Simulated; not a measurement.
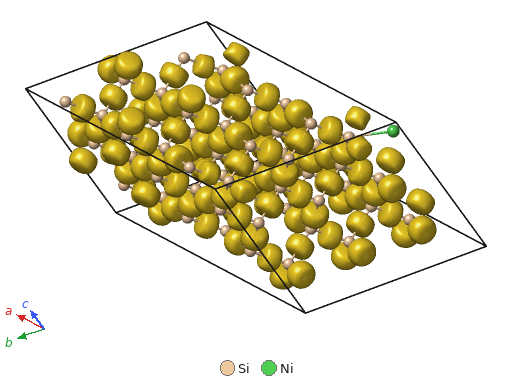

Figure 1: Si54Ni (cell with a defect). Isosurface of the ELF at 0.75 (yellow), seen at an oblique angle. Only the valence region is drawn (cores and ρ < 0.01 e/Å³ removed). Sticks mark near contacts.

The program warned that a starting moment wasn't kept; spin-polarised, but the moments vanished.

Level of theory: DFT PBE, scalar-relativistic, plane waves, PAW.

Input

```
crystal:
  lattice:
    - [8.205140644, 0.0, 8.205140644]
    - [8.205140644, 8.205140644, 0.0]
    - [0.0, 8.205140644, 8.205140644]
  atoms:
    - { symbol: Si, position: [0.25, 0.25, 0.25] }
    - { symbol: Si, position: [0.25, 0.5833333333, 0.25] }
    - { symbol: Si, position: [0.25, 0.9166666667, 0.25] }
    - { symbol: Si, position: [0.5833333333, 0.25, 0.25] }
    - { symbol: Si, position: [0.5833333333, 0.5833333333, 0.25] }
    - { symbol: Si, position: [0.5833333333, 0.9166666667, 0.25] }
    - { symbol: Si, position: [0.9166666667, 0.25, 0.25] }
    - { symbol: Si, position: [0.9166666667, 0.5833333333, 0.25] }
    - { symbol: Si, position: [0.9166666667, 0.9166666667, 0.25] }
    - { symbol: Si, position: [0.25, 0.25, 0.5833333333] }
    - { symbol: Si, position: [0.25, 0.5833333333, 0.5833333333] }
    - { symbol: Si, position: [0.25, 0.9166666667, 0.5833333333] }
    - { symbol: Si, position: [0.5833333333, 0.25, 0.5833333333] }
    - { symbol: Si, position: [0.5833333333, 0.5833333333, 0.5833333333] }
    - { symbol: Si, position: [0.5833333333, 0.9166666667, 0.5833333333] }
    - { symbol: Si, position: [0.9166666667, 0.25, 0.5833333333] }
    - { symbol: Si, position: [0.9166666667, 0.5833333333, 0.5833333333] }
    - { symbol: Si, position: [0.9166666667, 0.9166666667, 0.5833333333] }
    - { symbol: Si, position: [0.25, 0.25, 0.9166666667] }
    - { symbol: Si, position: [0.25, 0.5833333333, 0.9166666667] }
    - { symbol: Si, position: [0.25, 0.9166666667, 0.9166666667] }
    - { symbol: Si, position: [0.5833333333, 0.25, 0.9166666667] }
    - { symbol: Si, position: [0.5833333333, 0.5833333333, 0.9166666667] }
    - { symbol: Si, position: [0.5833333333, 0.9166666667, 0.9166666667] }
    - { symbol: Si, position: [0.9166666667, 0.25, 0.9166666667] }
    - { symbol: Si, position: [0.9166666667, 0.5833333333, 0.9166666667] }
    - { symbol: Si, position: [0.9166666667, 0.9166666667, 0.9166666667] }
    - { symbol: Si, position: [0.1666666667, 0.1666666667, 0.1666666667] }
    - { symbol: Si, position: [0.1666666667, 0.5, 0.1666666667] }
    - { symbol: Si, position: [0.1666666667, 0.8333333333, 0.1666666667] }
    - { symbol: Si, position: [0.5, 0.1666666667, 0.1666666667] }
    - { symbol: Si, position: [0.5, 0.5, 0.1666666667] }
    - { symbol: Si, position: [0.5, 0.8333333333, 0.1666666667] }
    - { symbol: Si, position: [0.8333333333, 0.1666666667, 0.1666666667] }
    - { symbol: Si, position: [0.8333333333, 0.5, 0.1666666667] }
    - { symbol: Si, position: [0.8333333333, 0.8333333333, 0.1666666667] }
    - { symbol: Si, position: [0.1666666667, 0.1666666667, 0.5] }
    - { symbol: Si, position: [0.1666666667, 0.5, 0.5] }
    - { symbol: Si, position: [0.1666666667, 0.8333333333, 0.5] }
    - { symbol: Si, position: [0.5, 0.1666666667, 0.5] }
    - { symbol: Si, position: [0.5, 0.5, 0.5] }
    - { symbol: Si, position: [0.5, 0.8333333333, 0.5] }
    - { symbol: Si, position: [0.8333333333, 0.1666666667, 0.5] }
    - { symbol: Si, position: [0.8333333333, 0.5, 0.5] }
    - { symbol: Si, position: [0.8333333333, 0.8333333333, 0.5] }
    - { symbol: Si, position: [0.1666666667, 0.1666666667, 0.8333333333] }
    - { symbol: Si, position: [0.1666666667, 0.5, 0.8333333333] }
    - { symbol: Si, position: [0.1666666667, 0.8333333333, 0.8333333333] }
    - { symbol: Si, position: [0.5, 0.1666666667, 0.8333333333] }
    - { symbol: Si, position: [0.5, 0.5, 0.8333333333] }
    - { symbol: Si, position: [0.5, 0.8333333333, 0.8333333333] }
    - { symbol: Si, position: [0.8333333333, 0.1666666667, 0.8333333333] }
    - { symbol: Si, position: [0.8333333333, 0.5, 0.8333333333] }
    - { symbol: Si, position: [0.8333333333, 0.8333333333, 0.8333333333] }
    - { symbol: Ni, position: [0.0106727396, 0.005809861, -0.0103527435], spin: 2.0 }
basis:
  ecutwfc: 420
  xc_grid: 2
kpoints:
  mp_grid: { grid: [2, 2, 2], shift: [0.0, 0.0, 0.0] }
hamiltonian:
  xc: pbe
scf:
  occupations: { method: gaussian, width: 0.02 }
output:
  forces: true
  stress: false
  eigenvalues: true
  populations: true
  write_density: true
  write_potential: true
  elf: true
  volumetric_format: npy
magnetization:
  spin_polarized: true
relax:
  adjacent_minimum: "off"
  f_tol: 0.02
  max_steps: 60
```

Command:

```sh
dft run input.yaml --threads 8 --pin off --max-ram 20480MiB --backend cpu --events-out ev --progress --plain --runs-dir out
```

The fields are those of the relaxed geometry.

**Where are the electrons localised?**

The surface consists of 108 regions between bonded Si–Si atoms (shared pairs), counted in one cell of 55 atoms. Regions shared between cells count once.

Values along some short contacts:
Si–Ni (2.31 Å): the ELF peaks at about 0.65 in the valence shell of Si, 0.9 Å from its nucleus, and is about 0.45 at the midpoint. Si–Si (2.34 Å): the ELF peaks at about 0.95 between the atoms.

The PBE relaxation behind this (55 atoms in its input) took 3.8 min of wall time on 8 threads of Intel Xeon Platinum 8375C (Ice Lake), with a peak memory of 8.6 GiB. The host was shared with other jobs. The program was a development build.
